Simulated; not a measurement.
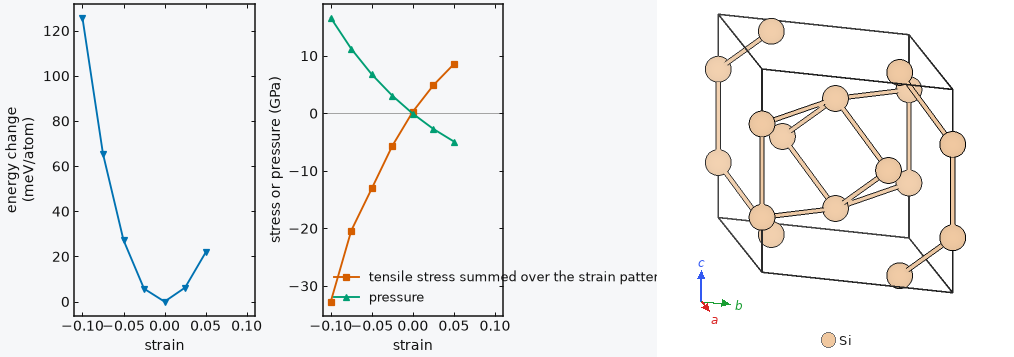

The figure shows the energy change, tensile stress summed over the strain pattern and pressure against strain for Si, space group Fmmm (No. 69). The cell is drawn beside the plot.

Starting cell:
```yaml
crystal:
  lattice:
    - [4.55214, -2.43471, 0.00000]
    - [4.55214, 2.43471, 0.00000]
    - [0.00000, 0.00000, 5.32765]
  atoms:
    - { symbol: Si, position: [0.50000, 0.50000, 0.77051] }
    - { symbol: Si, position: [0.50000, 0.50000, 0.22949] }
    - { symbol: Si, position: [0.00000, 0.00000, 0.27051] }
    - { symbol: Si, position: [0.00000, 0.00000, 0.72949] }
    - { symbol: Si, position: [0.72622, 0.72622, 0.50000] }
    - { symbol: Si, position: [0.22622, 0.22622, 0.00000] }
    - { symbol: Si, position: [0.27378, 0.27378, 0.50000] }
    - { symbol: Si, position: [0.77378, 0.77378, 0.00000] }
```

How it was computed, with an electronic-structure code: homogeneous strain of a crystal along one Voigt pattern with engineering shear, fractional coordinates fixed, by plane-wave density functional theory with PAW datasets, free energies less that of the undisturbed cell, pressure positive in compression; scalar-relativistic. Level: LDA, no spin polarisation.

- wave cutoff: 420 eV
- k mesh: 10×10×8
- occupations: Gaussian
- smearing width: 0.15 eV
- k shift: (0, 0, 0) (mesh steps)
- start: relaxed
- strain pattern: (0, 0, 1, 0, 0, 0) (xx yy zz yz xz xy with engineering shear)

The points at strain 0.0750, 0.0875 and 0.1000 are left out of the plot. What values does the calculation give there?

```
strain  energy change (meV/atom)  tensile stress summed over the strain pattern (GPa)  pressure (GPa)
0.0750                        45                                                 11.3            -6.7
0.0875                        59                                                 12.1            -7.5
0.1000                        73                                                 12.7            -8.2
```

Time and hardware: 10 of the runs behind this (LDA single point; inputs of 8 atoms) took 11 to 29 s of wall time each (median 26 s), on 2 threads of Intel Xeon at 2.5 GHz (Skylake/Cascade Lake) or virtual AMD Turin (Zen 5). Launch command: `dft run input.yaml --threads 2 --pin off --max-ram 5120MiB --backend cpu --events-out ev --progress --plain --runs-dir out`. The hosts were shared, and the program was a development build.
